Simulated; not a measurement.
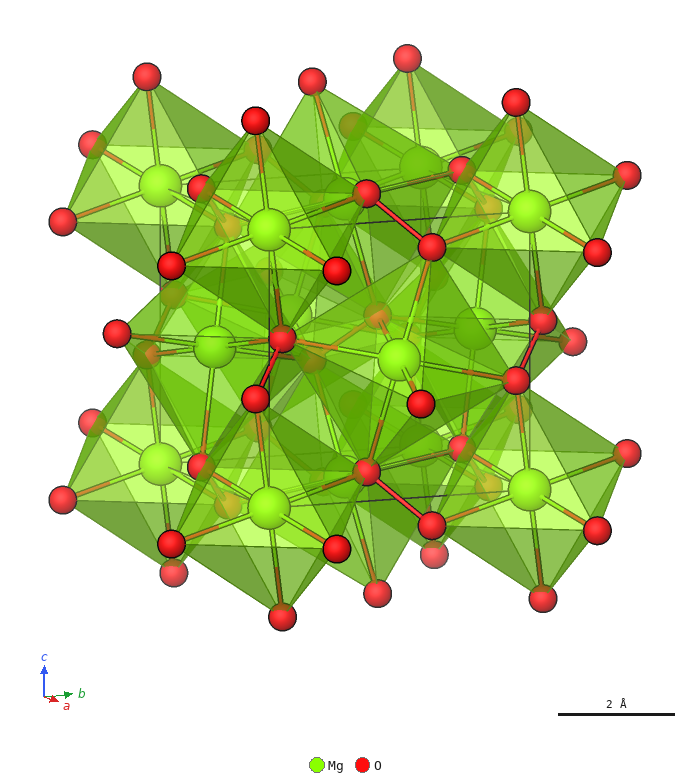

The starting structure (polyhedral view of the cell of the calculation, seen slightly off an axis; polyhedra are completed across the faces of the cell).

# Geometry relaxation of MgO2

MgO2 (12 atoms in the cell), computed with DFT PBE, scalar-relativistic, plane waves, PAW, no spin polarisation.

The structure comes from a database or a generator, so it may or may not be a known phase.

## What the program printed
```
Engine: dft, x86_64-unknown-linux-gnu
Pseudopotentials: kind: paw
Pseudopotential: Mg, paw, valence charge 10, recommended cutoff 420 eV (normal), Mg.paw
Pseudopotential: O, paw, valence charge 6, recommended cutoff 420 eV (normal), O.paw
Functional definition: PBE
  parameter kappa = 0.804
  parameter beta = 0.06672455060314922
  exchange = pbe_x(kappa = kappa, mu = beta*pi^2/3)
  correlation = pbe_c(beta = beta)
Crystal: 12 atoms, lattice volume = 117.300 Å³
Basis set: ecut = 420 eV, 2301 PW (Γ), exchange–correlation on 72×72×72 points (8 copies of the dense FFT grid, shifted against one another)
Bands: 56, of which v1, the nominal top of the filled ones, is band 44 counted from 1 (43 counted from 0)
Symmetry: 24 space group operations
Space group: Pa-3 (ITA 205), of the structure as read, at distance tolerance 4.9e-5 Å
k-points: 24 of 216
Non-local potential: Mg, projectors of the file, l = 0: 3, l = 1: 2, l = 2: 1
Non-local potential: O, projectors of the file, l = 0: 2, l = 1: 2, l = 2: 1
PAW form: soft (Blöchl's): semilocal exchange-correlation on the pseudo side does not see the compensation charge
PAW one-centre angular grid: Mg, 110 points (default); XC on 64 Gauss nodes
PAW one-centre angular grid: O, 110 points (default); XC on 64 Gauss nodes
Initial density: superposition of atomic densities (neutral atoms: chi_scale 0, normalization atom), corrected by the library's trained network
Initial wavefunctions: pseudopotential atomic-orbital guess
Functional: x = pbe(κ = 0.804, μ = 0.2195149727645171), c = pbe(β = 0.06672455060314922)
SCF iter   1: F=—  HF=-12235.080987 eV  |F-HF|=—  |Δ(HF+E_count)|=         —  Δρ=4.60e-3  dr2=1.59e-2  ethr=1.77e-3  ⟨swp⟩=6.4  Hψ=5583  notcnv=0  defer=1
preconditioner: auto → Resta (q_TF=auto, 2.601 Å⁻¹)  ε∞=3.7  [insulator: Δε(μ)=3.870 eV  Ē_g=15.540 eV  σ=0.020 eV  W_gap=1.00  n_scr=32 (ndim 8)  ℏωp=25.7 eV  f_vac=0.001  D(μ)=0.00/eV (n_scr^D=0)  ε∞_Penn≈3.7]
SCF iter   2: F=—  HF=-12235.081800 eV  |F-HF|=—  |Δ(HF+E_count)|=   8.13e-4  Δρ=2.05e-3  dr2=2.96e-3  ethr=1.80e-5  ⟨swp⟩=2.3  Hψ=2062  notcnv=0  defer=188
SCF iter   3: F=—  HF=-12235.083582 eV  |F-HF|=—  |Δ(HF+E_count)|=   1.78e-3  Δρ=5.01e-4  dr2=1.67e-4  ethr=3.36e-6  ⟨swp⟩=2.0  Hψ=1792  notcnv=0  defer=188
SCF iter   4: F=—  HF=-12235.083773 eV  |F-HF|=—  |Δ(HF+E_count)|=   1.91e-4  Δρ=7.20e-5  dr2=4.00e-6  ethr=1.90e-7  ⟨swp⟩=2.0  Hψ=1753  notcnv=0  defer=188
SCF iter   5: F=—  HF=-12235.083642 eV  |F-HF|=—  |Δ(HF+E_count)|=   1.31e-4  Δρ=2.43e-5  dr2=4.16e-7  ethr=4.54e-9  ⟨swp⟩=2.0  Hψ=2212  notcnv=0  defer=188
SCF iter   6: F=-12235.083642 eV  HF=-12235.083642 eV  |F-HF|=8.81e-9  |Δ(HF+E_count)|=   9.35e-7  Δρ=4.07e-6  dr2=1.25e-8  ethr=1.14e-10  ⟨swp⟩=13.5  Hψ=9374  notcnv=0
SCF 1 converged in 6 iterations: F = -12235.083642 eV  dr2 = 1.25e-8
  greatest PAW one-centre occupation: 1.000 electrons in one spin orbital (limit 2), on the Mg atom at site 3 (counted from 0), in its partial waves of l = 0
relax step   1: F+E_penalty+E_count = -12235.08364249 eV  Δ(F+E_penalty+E_count) = +0.000e0 eV  max|allowed force component| = 5.101e-4 eV/Å  Δτ_max = 0.0000 Å  P = +0.025 GPa  Ω = 117.300 Å³  (6 SCF iters, dr2 threshold 1.00e-7 eV, accepted)
Initial density: handed on by an earlier stage of this run
Initial wavefunctions: pseudopotential atomic-orbital guess (no wavefunctions were taken with the density)
iter 1 solved again at ethr=6.03e-9 eV; its pass at ethr=3.10e-3 eV (dr2=5.30e-6 eV) is discarded
SCF iter   1: F=—  HF=-12235.083779 eV  |F-HF|=—  |Δ(HF+E_count)|=         —  Δρ=5.06e-6  dr2=1.71e-8  ethr=6.03e-9  ⟨swp⟩=4.0  Hψ=9808  notcnv=0
preconditioner: auto → Resta (q_TF=auto, 2.601 Å⁻¹)  ε∞=3.7  [insulator: Δε(μ)=3.874 eV  Ē_g=15.558 eV  σ=0.020 eV  W_gap=1.00  n_scr=32 (ndim 8)  ℏωp=25.7 eV  f_vac=0.000  D(μ)=0.00/eV (n_scr^D=0)  ε∞_Penn≈3.7]
SCF iter   2: F=—  HF=-12235.083642 eV  |F-HF|=—  |Δ(HF+E_count)|=   1.36e-4  Δρ=2.75e-6  dr2=5.19e-9  ethr=1.94e-11  ⟨swp⟩=2.6  Hψ=2495  notcnv=0
SCF iter   3: F=—  HF=-12235.083642 eV  |F-HF|=—  |Δ(HF+E_count)|=   5.72e-9  Δρ=9.43e-7  dr2=1.08e-9  ethr=5.90e-12  ⟨swp⟩=2.1  Hψ=1914  notcnv=0
iter 4 did not close the SCF: its close was put off for the readings that it lacked (scf_convergence_deferred on its scf_iter line)
SCF iter   4: F=-12235.083642 eV  HF=-12235.083642 eV  |F-HF|=1.96e-10  |Δ(HF+E_count)|=  7.08e-10  Δρ=3.87e-7  dr2=6.41e-11  ethr=1.23e-12  ⟨swp⟩=2.6  Hψ=2314  notcnv=0
iter 5 did not close the SCF: its close was put off for the readings that it lacked (scf_convergence_deferred on its scf_iter line)
SCF iter   5: F=-12235.083642 eV  HF=-12235.083642 eV  |F-HF|=4.73e-11  |Δ(HF+E_count)|=  1.51e-10  Δρ=2.10e-7  dr2=1.18e-11  ethr=1.00e-12  ⟨swp⟩=1.0  Hψ=1344  notcnv=0
iter 6 did not close the SCF: its close was put off for the readings that it lacked (scf_convergence_deferred on its scf_iter line)
SCF iter   6: F=-12235.083642 eV  HF=-12235.083642 eV  |F-HF|=7.28e-12  |Δ(HF+E_count)|=  5.82e-11  Δρ=3.64e-8  dr2=5.51e-13  ethr=1.00e-12  ⟨swp⟩=1.0  Hψ=1344  notcnv=0
iter 7 did not close the SCF: its close was put off for the readings that it lacked (scf_convergence_deferred on its scf_iter line)
SCF iter   7: F=-12235.083642 eV  HF=-12235.083642 eV  |F-HF|=3.64e-12  |Δ(HF+E_count)|=  1.82e-12  Δρ=1.76e-8  dr2=1.04e-13  ethr=1.00e-12  ⟨swp⟩=1.0  Hψ=1344  notcnv=0
SCF iter   8: F=-12235.083642 eV  HF=-12235.083642 eV  |F-HF|=1.82e-12  |Δ(HF+E_count)|=  3.64e-12  Δρ=4.42e-9  dr2=6.16e-15  ethr=1.00e-12  ⟨swp⟩=3.0  Hψ=4431  notcnv=0
SCF 2 converged in 8 iterations: F = -12235.083642 eV  dr2 = 6.16e-15
  greatest PAW one-centre occupation: 1.000 electrons in one spin orbital (limit 2), on the Mg atom at site 2 (counted from 0), in its partial waves of l = 0
relax step   2: F+E_penalty+E_count = -12235.08364250 eV  Δ(F+E_penalty+E_count) = -2.221e-9 eV  max|allowed force component| = 5.017e-4 eV/Å  Δτ_max = 0.0000 Å  P = +0.025 GPa  Ω = 117.300 Å³  stress off target by 2.52e-2 GPa  SCF on the basis re-selected at this cell (its energy is not comparable with the rows above)  (8 SCF iters)
```

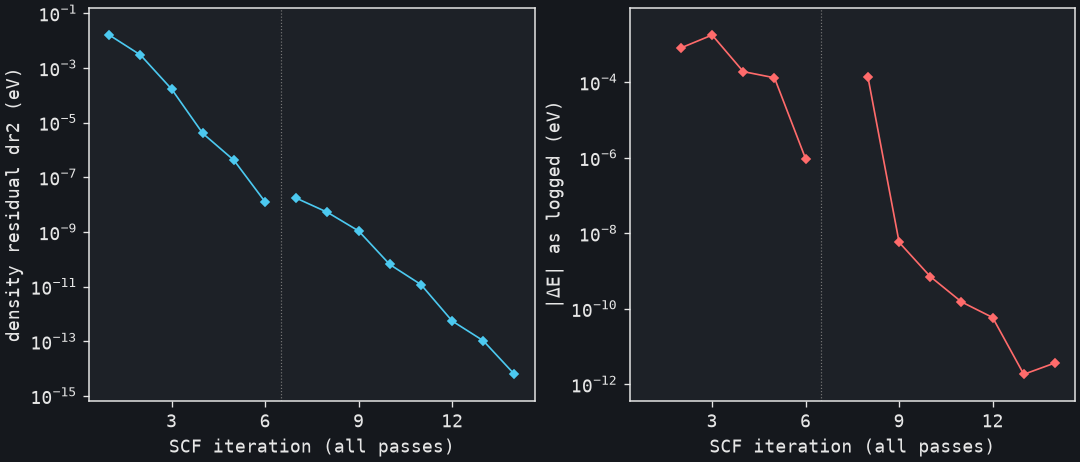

Convergence of the self-consistent field: density residual dr2 and size of the energy change against the SCF iteration. The dotted lines part the SCF passes of the relaxation: geometry steps, rejected trials and re-solves on a re-selected basis. The passes take 6 and 8 iterations.

```
basis re-selected at this cell: Δ(F+E_penalty+E_count) = -2.221e-9 eV, ΔP = +0.000 GPa vs the last step (what re-selecting the basis moved, of the pressure what is left beyond the Pulay correction that the steps carried, after the strain that the cell walked since its last selection, with what the two solves' SCF thresholds leave and, on support functions, any second-order correction that the steps lacked; it is no measure of the basis error at this ecutwfc). This SCF's stress stands 2.52e-2 GPa from its target on what of the cell is left free (relax.cell.stress_tol is 5.00e-2 GPa) and its largest allowed force component is 5.02e-4 eV/Å (relax.f_tol is 1.00e-2 eV/Å): within both
SCF converged after 8 iterations
Free energy (F): -12235.083642 eV
Harris-Foulkes:  -12235.083642 eV  (|F-HF|=1.82e-12)
Internal energy: -12235.083642 eV  (E = F + TS)
E sigma→0 (E₀):  -12235.083642 eV
Fermi energy:    8.561832 eV
--- Per-component energies (eV) ---
  E_band       = -1354.434040
  E_kinetic    = 1706.874201
  E_local      = -8156.065149  (includes V_loc(G=0)·N_el)
  E_nonlocal   = 766.021039
  E_hartree    = 2812.825631
  E_xc         = -708.443044
  E_vxc        = -905.636689  (∫ρ·V_xc dr)
  E_paw        = -2430.085037  (= ΣΔE_a)
  E_vpaw       = -391.298200  (= ΣTr[D̂ρ^β])
  E_aug_tail   = 0.019498  (compensation charges beyond the density's cutoff)
  E_ewald      = -6226.230781
  E_smearing   = -0.000000  (= −TS)
  E_closure    = -0.000000  (closes the sum)
  Σ components = -12235.083642   (vs F -12235.083642, Δ=0.00e0)
--- Forces (eV/Å), atoms counted from 1 ---
  atom   1  Mg     0.00000000    -0.00000000     0.00000000
  atom   2  Mg     0.00000000    -0.00000000     0.00000000
  atom   3  Mg     0.00000000    -0.00000000     0.00000000
  atom   4  Mg     0.00000000    -0.00000000     0.00000000
  atom   5  O     -0.00050170     0.00050170    -0.00050170
  atom   6  O      0.00050170    -0.00050170    -0.00050170
  atom   7  O     -0.00050170    -0.00050170     0.00050170
  atom   8  O      0.00050170     0.00050170     0.00050170
  atom   9  O     -0.00050170    -0.00050170    -0.00050170
  atom  10  O      0.00050170     0.00050170    -0.00050170
  atom  11  O     -0.00050170     0.00050170     0.00050170
  atom  12  O      0.00050170    -0.00050170     0.00050170
  max |Σ_I F_I| component: 4.88e-18 eV/Å
--- Stress (GPa, compression-positive) ---
        0.025236       0.000000       0.000000
        0.000000       0.025236       0.000000
        0.000000       0.000000       0.025236
  P = ⅓ Tr σ = 0.0252 GPa (0.252 kbar)
--- Band table (eV; the first three rows and the last of 24) ---
  k-point 0: bands = ["-66.2798", "-66.2784", "-66.2784", "-66.2784", "-33.0485", "-33.0485", "-33.0485", "-33.0426", "-33.0383", "-33.0383", "-33.0383", "-33.0362", "-33.0362", "-33.0313", "-33.0313", "-33.0313", "-14.3182", "-13.5883", "-13.5883", "-13.5883", "-8.0596", "-8.0596", "-8.0596", "-7.6836", "0.8085", "1.1999", "1.1999", "1.1999", "1.6071", "1.6071", "1.6071", "2.4744", "2.4744", "3.4133", "3.4133", "3.4133", "4.7502", "4.7502", "4.7502", "6.1696", "6.1696", "6.1696", "6.6249", "6.6249", "11.1270", "11.1270", "11.1270", "11.1823", "12.7634", "17.3087", "17.3087", "17.3087", "17.9748", "17.9748", "17.9748", "18.8012"]
  k-point 1: bands = ["-66.2797", "-66.2785", "-66.2784", "-66.2784", "-33.0478", "-33.0478", "-33.0475", "-33.0425", "-33.0390", "-33.0385", "-33.0379", "-33.0368", "-33.0361", "-33.0325", "-33.0318", "-33.0317", "-14.2698", "-13.6373", "-13.5829", "-13.5829", "-8.0603", "-8.0588", "-8.0429", "-7.7181", "0.6904", "0.8706", "1.0783", "1.1465", "1.7429", "1.7451", "2.0140", "2.3423", "2.5457", "3.2397", "3.2772", "3.4129", "4.8974", "4.9635", "4.9905", "6.1462", "6.1574", "6.2386", "6.5370", "6.6174", "10.8628", "11.0175", "11.0903", "11.1547", "13.2121", "16.9377", "17.2254", "17.3850", "17.7344", "17.9813", "18.1112", "18.7725"]
  k-point 2: bands = ["-66.2794", "-66.2788", "-66.2784", "-66.2784", "-33.0460", "-33.0459", "-33.0446", "-33.0426", "-33.0408", "-33.0388", "-33.0381", "-33.0370", "-33.0355", "-33.0354", "-33.0331", "-33.0329", "-14.1370", "-13.7714", "-13.5721", "-13.5720", "-8.0606", "-8.0581", "-7.9917", "-7.8050", "0.5021", "0.5521", "0.9491", "1.0327", "1.9206", "2.0409", "2.1332", "2.4935", "2.6811", "2.9704", "3.0027", "3.3477", "5.2858", "5.3925", "5.4297", "6.0660", "6.0805", "6.2513", "6.3817", "6.5843", "10.5672", "10.7680", "11.0272", "11.0845", "14.0898", "16.0574", "17.0600", "17.2467", "17.6967", "18.2664", "18.5150", "18.6860"]
  k-point 23: bands = ["-66.2787", "-66.2787", "-66.2787", "-66.2787", "-33.0514", "-33.0514", "-33.0514", "-33.0514", "-33.0346", "-33.0346", "-33.0346", "-33.0346", "-33.0326", "-33.0326", "-33.0326", "-33.0326", "-13.7142", "-13.7142", "-13.7142", "-13.7142", "-8.0999", "-8.0999", "-8.0999", "-8.0999", "1.1878", "1.1878", "1.1878", "1.1878", "1.3571", "1.3571", "1.3571", "1.3571", "3.3634", "3.3634", "3.3634", "3.3634", "5.9192", "5.9192", "5.9192", "5.9192", "6.0890", "6.0890", "6.0890", "6.0890", "11.0799", "11.0799", "11.0799", "11.0799", "15.8177", "15.8177", "15.8177", "15.8177", "17.4866", "17.4866", "17.4866", "17.4866"]
--- Relaxed structure (1 steps of the walk, 1 accepted, 1 SCFs on fresh bases) ---
  F+E_penalty+E_count = -12235.08364250 eV   max|allowed force component| = 5.017e-4 eV/Å   (the final SCF, on the basis selected at the relaxed cell)
  cell:  # Å, volume = 117.3003 Å³
    - [4.895154244, 0.0, 0.0]
    - [0.0, 4.895154244, 0.0]
    - [0.0, 0.0, 4.895154244]
  atoms:
    - { symbol: Mg, position: [0.0, 0.5, 0.5] }
    - { symbol: Mg, position: [0.5, 0.5, 0.0] }
    - { symbol: Mg, position: [0.5, 0.0, 0.5] }
    - { symbol: Mg, position: [0.0, 0.0, 0.0] }
    - { symbol: O, position: [0.4114953874000001, 0.0885046126, 0.9114953874000001] }
    - { symbol: O, position: [0.0885046126, 0.9114953874000001, 0.4114953874000001] }
    - { symbol: O, position: [0.9114953874000001, 0.4114953874000001, 0.0885046126] }
    - { symbol: O, position: [0.5885046126, 0.5885046126, 0.5885046126] }
    - { symbol: O, position: [0.4114953874000001, 0.4114953874000001, 0.4114953874000001] }
    - { symbol: O, position: [0.0885046126, 0.5885046126, 0.9114953874000001] }
    - { symbol: O, position: [0.9114953874000001, 0.0885046126, 0.5885046126] }
    - { symbol: O, position: [0.5885046126, 0.9114953874000001, 0.0885046126] }
```

## Trajectory as extended XYZ (Å, eV, eV/Å), 2 frames, from step=1 to step=2
```
12
Lattice="4.8952 0.0000 0.0000 0.0000 4.8952 0.0000 0.0000 0.0000 4.8952" Properties=species:S:1:pos:R:3:forces:R:3 step=1 energy=-12235.08364 pressure_GPa=0.03
Mg    0.0000    2.4476    2.4476    0.0000   0.0000   0.0000
Mg    2.4476    2.4476    0.0000    0.0000   0.0000   0.0000
Mg    2.4476    0.0000    2.4476    0.0000   0.0000   0.0000
Mg    0.0000    0.0000    0.0000    0.0000   0.0000   0.0000
O     2.0143    0.4332    4.4619   -0.0005   0.0005  -0.0005
O     0.4332    4.4619    2.0143    0.0005  -0.0005  -0.0005
O     4.4619    2.0143    0.4332   -0.0005  -0.0005   0.0005
O     2.8808    2.8808    2.8808    0.0005   0.0005   0.0005
O     2.0143    2.0143    2.0143   -0.0005  -0.0005  -0.0005
O     0.4332    2.8808    4.4619    0.0005   0.0005  -0.0005
O     4.4619    0.4332    2.8808   -0.0005   0.0005   0.0005
O     2.8808    4.4619    0.4332    0.0005  -0.0005   0.0005
12
Lattice="4.8952 0.0000 0.0000 0.0000 4.8952 0.0000 0.0000 0.0000 4.8952" Properties=species:S:1:pos:R:3:forces:R:3 step=2 energy=-12235.08364 pressure_GPa=0.03
Mg    0.0000    2.4476    2.4476    0.0000   0.0000   0.0000
Mg    2.4476    2.4476    0.0000    0.0000   0.0000   0.0000
Mg    2.4476    0.0000    2.4476    0.0000   0.0000   0.0000
Mg    0.0000    0.0000    0.0000    0.0000   0.0000   0.0000
O     2.0143    0.4332    4.4619   -0.0005   0.0005  -0.0005
O     0.4332    4.4619    2.0143    0.0005  -0.0005  -0.0005
O     4.4619    2.0143    0.4332   -0.0005  -0.0005   0.0005
O     2.8808    2.8808    2.8808    0.0005   0.0005   0.0005
O     2.0143    2.0143    2.0143   -0.0005  -0.0005  -0.0005
O     0.4332    2.8808    4.4619    0.0005   0.0005  -0.0005
O     4.4619    0.4332    2.8808   -0.0005   0.0005   0.0005
O     2.8808    4.4619    0.4332    0.0005  -0.0005   0.0005
```

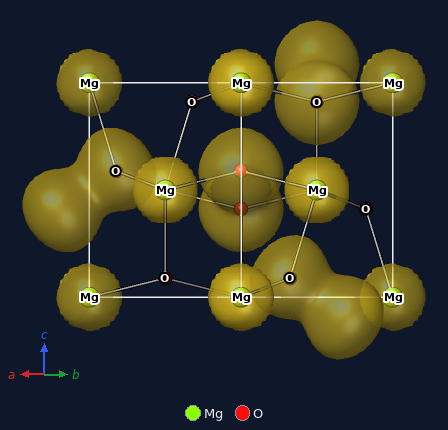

Isosurface of the valence electron density at 0.4 e/Å³ (yellow), seen along [110]. Sticks mark near contacts. The outline is the cell set on symmetry axes. At this value the density breaks into separate islands; it holds about 85 % of the electrons treated as valence (semicore included). It is pinched off along the Mg–O (2.11 Å) contacts. On the grid the lowest density along these lines, outside the cores, is 1.7 e/Å³ (O–O, 1.50 Å) and 0.29 e/Å³ (Mg–O, 2.11 Å). In a PAW calculation such maps are meaningful between the atoms, not at the nuclei.

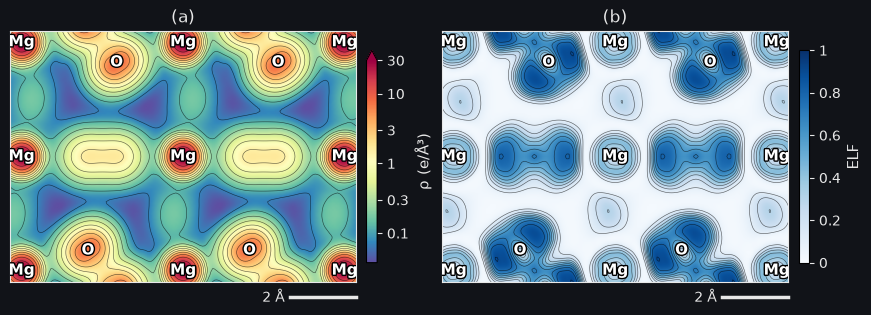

(a) valence electron density; (b) electron localisation function on the (110) plane of the conventional cell. Mg–O (2.11 Å): the density is about 0.34 e/Å³ at the midpoint; the ELF is about 0.40 at the midpoint. Away from the nuclei the density in this plane falls to 0.04 e/Å³ at its lowest.

This output came from the following input.

## The input
```yaml
crystal:
  lattice:
    - [4.895154244, 0.0, 0.0]
    - [0.0, 4.895154244, 0.0]
    - [0.0, 0.0, 4.895154244]
  atoms:
    - { symbol: Mg, position: [0.0, 0.5, 0.5] }
    - { symbol: Mg, position: [0.5, 0.5, 0.0] }
    - { symbol: Mg, position: [0.5, 0.0, 0.5] }
    - { symbol: Mg, position: [0.0, 0.0, 0.0] }
    - { symbol: O, position: [0.4114953874, 0.0885046126, 0.9114953874] }
    - { symbol: O, position: [0.0885046126, 0.9114953874, 0.4114953874] }
    - { symbol: O, position: [0.9114953874, 0.4114953874, 0.0885046126] }
    - { symbol: O, position: [0.5885046126, 0.5885046126, 0.5885046126] }
    - { symbol: O, position: [0.4114953874, 0.4114953874, 0.4114953874] }
    - { symbol: O, position: [0.0885046126, 0.5885046126, 0.9114953874] }
    - { symbol: O, position: [0.9114953874, 0.0885046126, 0.5885046126] }
    - { symbol: O, position: [0.5885046126, 0.9114953874, 0.0885046126] }
basis:
  ecutwfc: 420
kpoints:
  mp_grid: { grid: [6, 6, 6] }
hamiltonian:
  xc: pbe
scf:
  occupations: { method: gaussian, width: 0.02 }
output:
  forces: true
  stress: true
  eigenvalues: true
  write_density: true
  write_potential: true
  elf: true
  volumetric_format: npy
relax:
  adjacent_minimum: "off"
  f_tol: 0.01
  max_steps: 80
  cell: { stress_tol: 0.05 }
```

Command:
```bash
dft run input.yaml --threads 1 --pin off --max-ram 2560MiB --backend cpu --events-out ev --progress --plain --runs-dir out
```

## Summary

```json
{"quantity": "outcome", "value": "converged"}
{"quantity": "space group (tolerance 0.01 Å)", "value": "Pa-3 (205)"}
{"quantity": "electrons treated", "value": "88"}
{"quantity": "free energy", "value": "−12235.0836 eV"}
{"quantity": "Fermi energy", "value": "8.562 eV"}
{"quantity": "gap on the k-point mesh", "value": "3.87 eV"}
{"quantity": "pressure", "value": "0.03 GPa"}
{"quantity": "final volume", "value": "117.30 Å³"}
{"quantity": "largest force (length of the vector) at the end", "value": "0.001 eV/Å"}
{"quantity": "final cell", "value": "a = 4.895 Å, b = 4.895 Å, c = 4.895 Å, α = 90.00°, β = 90.00°, γ = 90.00°"}
{"quantity": "hardware", "value": "1 thread of Intel Xeon @ 2.50GHz (Skylake/Cascade Lake), 189 GiB of memory available, shared host"}
{"quantity": "wall time", "value": "67 s (CPU time 37 s; the host was busy)"}
{"quantity": "peak memory", "value": "0.45 GiB"}
```
